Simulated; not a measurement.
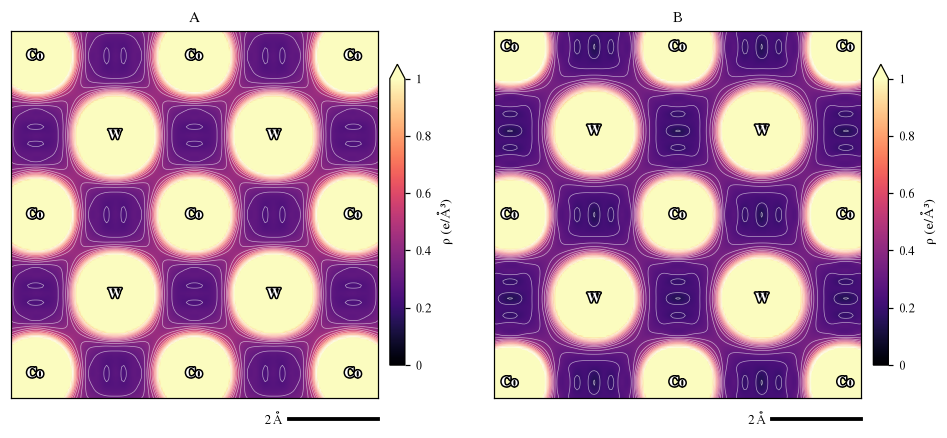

Co$_{3}$W. The valence electron density of two cells that differ in size, on the (001) plane of each (indices in the axes of the calculation cell), at one length scale and on one colour scale; one has 11.3 and the other 13.4 Å³ an atom.

Space group Pm-3m; a cell that goes back to a database of computed crystals (as listed there, or changed since), not necessarily the ambient phase; spin-polarised.

The calculation used an electronic-structure code, DFT r2SCAN, scalar-relativistic, plane waves, PAW.

### Which is the denser cell? Describe the effect of the change.

Panel A is the smaller cell, by 15 % in volume. From the larger cell to the smaller, the shortest Co–W contact goes from 2.67 to 2.52 Å, and the density at its midpoint from 0.34 to 0.43 e/Å³; the pressure goes from −18 to −0.5 GPa; the largest moment (Co) goes from 1.9 to 0.5 μB.

Cost: of two timed runs behind this (r2SCAN single point; inputs of 4 atoms), the shorter needed 2.5 min of wall time and the longer 3.5 min, on one thread of Intel Xeon at 2.5 GHz (Skylake/Cascade Lake). The hosts were shared, so the times are rough. The program was a development build.
